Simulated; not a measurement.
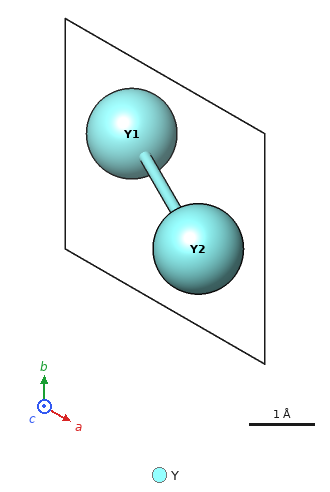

**Figure 1.** The structure as given in the input (ball-and-stick view of the cell of the calculation, along the c axis; atoms are numbered from 1 in the order of the input).

Field-gradient calculation, with input and output: Y

Y (P6₃/mmc, 2 atoms in the cell), computed with DFT, LDA, PAW with the program's default frozen-core files, scalar-relativistic, no spin polarisation.

The structure derives from an entry of the Crystallography Open Database. Its volume is 0.94 times that of the source entry. It belongs to a series of runs on one base structure; here: volume scaled by 0.94, PAW files. Figures and captions count atoms from 1; the log counts them from 0 in places.

### Input file
```yaml
crystal:
  lattice:
    - [3.5769579286, 0.0, 0.0]
    - [-1.7884789643, 3.0977364344, 0.0]
    - [0.0, 0.0, 5.6300732012]
  atoms:
    - { symbol: "Y", position: [0.3333333333, 0.6666666667, 0.25] }
    - { symbol: "Y", position: [0.6666666667, 0.3333333333, 0.75] }
kpoints:
  mp_grid: { grid: [12, 12, 7] }
scf:
  occupations: { method: fermi_dirac, width: 0.08 }
hamiltonian:
  xc: lda
  pseudopotentials: { kind: paw }
output:
  forces: true
  stress: true
  eigenvalues: true
  efg: { contact_densities: true }
  write_density: true
  write_potential: true
  elf: true
  volumetric_format: npy
```

Machine: 1 thread of Arm Neoverse V1, 24 GiB of memory available, shared host.

Run as:
```bash
dft run input.yaml --threads 1 --pin off --max-ram 3072MiB --backend cpu --events-out ev --progress --plain --runs-dir out
```

### The program's output
```
Y: output.efg is read without spin–orbit coupling, which moves field gradients at and beside such atoms by some per cent and up to a factor of two; PAW files take it under magnetization.noncollinear and magnetization.spin_orbit
Engine: dft, aarch64-unknown-linux-gnu
Pseudopotentials: kind: paw
Pseudopotential: Y, paw, valence charge 11, recommended cutoff 420 eV (normal), Y.paw
Functional definition: SPW92
  exchange = slater_x
  correlation = pw_c
Crystal: 2 atoms, lattice volume = 62.384 Å³
Basis set: ecut = 420 eV, 1201 PW (Γ)
Bands: 15, of which v1, the nominal top of the filled ones, is band 11 counted from 1 (10 counted from 0)
Symmetry: 24 space group operations
Space group: P63/mmc (ITA 194), of the structure as read, at distance tolerance 4.0e-5 Å
k-points: 76 of 1008
Non-local potential: Y, projectors of the file, l = 0: 3, l = 1: 2, l = 2: 2, l = 3: 1
PAW form: soft (Blöchl's): semilocal exchange-correlation on the pseudo side does not see the compensation charge
PAW frozen core: Y, regenerated for the run's functional, and the local potential with it (the file was generated under x = pbe(κ = 0.804, μ = 0.2195149727645171), c = pbe(β = 0.06672455060314922))
PAW one-centre angular grid: Y, 590 points (default); XC on 64 Gauss nodes
Initial density: superposition of atomic densities (neutral atoms: chi_scale 0, normalization atom), corrected by the library's trained network
Initial wavefunctions: pseudopotential atomic-orbital guess
Functional: x = slater, c = lda
SCF iter   1: F=—  HF=-7491.137693 eV  |F-HF|=—  |Δ(HF+E_count)|=         —  Δρ=4.97e-3  dr2=4.20e-3  ethr=1.77e-3  ⟨swp⟩=4.4  Hψ=5023  notcnv=0
preconditioner: auto → Kerker (q_TF=auto, 2.293 Å⁻¹)  [metal: Δε(μ)=0.008 eV  Ē_g=2.574 eV  σ=0.080 eV  W_gap=0.02  n_scr=10 (ndim 8)  ℏωp=11.5 eV  f_vac=0.000  D(μ)=4.03/eV (n_scr^D=36)]
SCF iter   2: F=—  HF=-7491.136827 eV  |F-HF|=—  |Δ(HF+E_count)|=   8.66e-4  Δρ=2.63e-3  dr2=1.30e-3  ethr=1.91e-5  ⟨swp⟩=2.8  Hψ=2398  notcnv=0
SCF iter   3: F=—  HF=-7491.136701 eV  |F-HF|=—  |Δ(HF+E_count)|=   1.26e-4  Δρ=2.69e-4  dr2=2.91e-5  ethr=5.93e-6  ⟨swp⟩=2.9  Hψ=1946  notcnv=0
SCF iter   4: F=—  HF=-7491.136700 eV  |F-HF|=—  |Δ(HF+E_count)|=   1.34e-6  Δρ=1.08e-4  dr2=4.77e-6  ethr=1.32e-7  ⟨swp⟩=2.0  Hψ=1826  notcnv=0
SCF iter   5: F=—  HF=-7491.136701 eV  |F-HF|=—  |Δ(HF+E_count)|=   1.24e-6  Δρ=1.57e-5  dr2=1.84e-7  ethr=2.17e-8  ⟨swp⟩=2.0  Hψ=1838  notcnv=0
SCF iter   6: F=-7491.136701 eV  HF=-7491.136701 eV  |F-HF|=1.31e-8  |Δ(HF+E_count)|=   3.81e-8  Δρ=5.31e-6  dr2=1.71e-8  ethr=4.55e-10  ⟨swp⟩=7.0  Hψ=5990  notcnv=0
SCF 1 converged in 6 iterations: F = -7491.136701 eV  dr2 = 1.71e-8
  greatest PAW one-centre occupation: 0.993 electrons in one spin orbital (limit 2), on the Y atom at site 1 (counted from 0), in its partial waves of l = 0
SCF converged after 6 iterations
Free energy (F): -7491.136701 eV
Harris-Foulkes:  -7491.136701 eV  (|F-HF|=1.31e-8)
Internal energy: -7491.055019 eV  (E = F + TS)
E sigma→0 (E₀):  -7491.095860 eV
Entropy (-TS):   -0.081682 eV (-40.841 meV/atom)
Fermi energy:    9.677079 eV
--- Per-component energies (eV) ---
  E_band       = -233.013763
  E_kinetic    = 611.064800
  E_local      = -1199.938809  (includes V_loc(G=0)·N_el)
  E_nonlocal   = 108.651977
  E_hartree    = 378.448475
  E_xc         = -342.756069
  E_vxc        = -396.217402  (∫ρ·V_xc dr)
  E_paw        = -5448.881139  (= ΣΔE_a)
  E_vpaw       = -113.466757  (= ΣTr[D̂ρ^β])
  E_aug_tail   = 0.000003  (compensation charges beyond the density's cutoff)
  E_ewald      = -1598.303429
  E_core_change = 0.659172  (= ΣΔE_core)
  E_smearing   = -0.081682  (= −TS)
  E_closure    = 0.000000  (closes the sum)
  Σ components = -7491.136701   (vs F -7491.136701, Δ=0.00e0)
--- Forces (eV/Å), atoms counted from 1 ---
  atom   1  Y      0.00000000     0.00000000    -0.00000000
  atom   2  Y      0.00000000    -0.00000000     0.00000000
  max |Σ_I F_I| component: 9.25e-18 eV/Å
--- Stress (GPa, compression-positive) ---
       -1.508196      -0.000000       0.000000
        0.000000      -1.508196      -0.000000
        0.000000      -0.000000      -2.015132
  P = ⅓ Tr σ = -1.6772 GPa (-16.772 kbar)
--- PAW observables at the nuclei: V_zz in 10²¹ V/m², potentials from the cell's mean, atoms counted from 1 ---
  atom   1  Y  V_zz =    +2.814286   η = 0.0000   by run symmetry: allowed
            electrostatic potential = -5715.541821 V   contact ρ = 441947.509705 e/Å³
  atom   2  Y  V_zz =    +2.814286   η = 0.0000   by run symmetry: allowed
            electrostatic potential = -5715.541821 V   contact ρ = 441947.509705 e/Å³
--- Band table (eV; the first three rows and the last of 76) ---
  k-point 0: bands = ["-32.7420", "-32.6493", "-13.1419", "-12.5662", "-12.5662", "-12.4613", "-12.4613", "-12.4268", "4.9496", "7.7246", "10.7688", "11.4252", "11.4252", "11.7144", "12.0591"]
  k-point 1: bands = ["-32.7375", "-32.6540", "-13.1086", "-12.5611", "-12.5611", "-12.4665", "-12.4665", "-12.4646", "5.0905", "7.6467", "10.6156", "11.3492", "11.3492", "11.5807", "11.9409"]
  k-point 2: bands = ["-32.7247", "-32.6669", "-13.0143", "-12.5690", "-12.5466", "-12.5466", "-12.4812", "-12.4812", "5.4931", "7.3438", "10.4096", "11.2317", "11.2611", "11.2611", "11.6831"]
  k-point 75: bands = ["-32.6443", "-32.6443", "-12.9889", "-12.9889", "-12.8540", "-12.8023", "-12.5530", "-12.5530", "9.2281", "9.2281", "9.2405", "9.3209", "10.2026", "10.2026", "12.2704"]
```

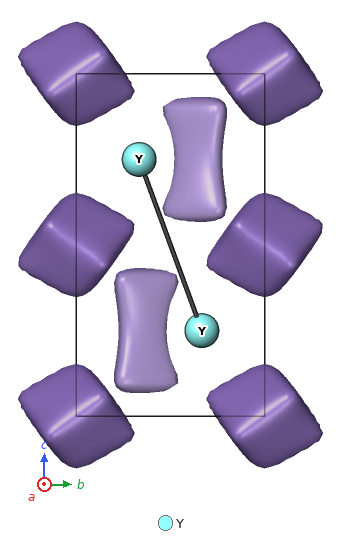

**Figure 2.** Isosurface of the electron localisation function at 0.5 (purple), seen along the a axis. Only the valence region is drawn (cores and ρ < 0.01 e/Å³ removed). Sticks mark near contacts. The outline is the cell set on symmetry axes. Along the contacts the grid gives the following. Y–Y (3.49 Å): the ELF is about 0.20 at the midpoint; no localised pair between them. Y–Y (3.58 Å): the ELF is about 0.25 at the midpoint (no localised pair between them). The fields are those of the smooth PAW valence density.

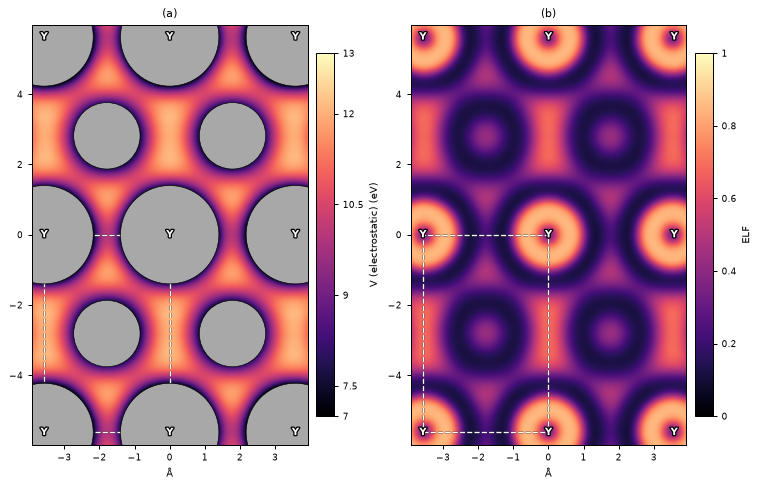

**Figure 3.** (a) electrostatic potential energy of an electron; (b) ELF on the (100) plane of the conventional cell. Grey discs, where drawn, cover atomic cores. The section cuts through Y sites. Y–Y (3.58 Å): the ELF is about 0.25 at the midpoint (no shared electron pair).The strong features right at Y lie inside the PAW spheres (semicore, d or f shells) and say nothing about bonding. Outside the cores the potential energy rises away from the atoms and is highest about 2.1 Å from the nearest atoms; outside the discs it spans about 5 eV, and its zero is arbitrary.

### Key numbers

```csv
quantity,value
outcome,converged
space group (tolerance 0.01 Å),P6₃/mmc (194)
electrons treated,22
free energy,−7491.1367 eV
Fermi energy,9.677 eV
pressure,−1.68 GPa
field gradient V_zz (10²¹ V/m²),"Y 2.81, Y 2.81"
largest force (length of the vector),under 0.001 eV/Å
wall time,5.3 s
peak memory,0.37 GiB
```

Warnings of the run: the field gradients leave out spin–orbit coupling.
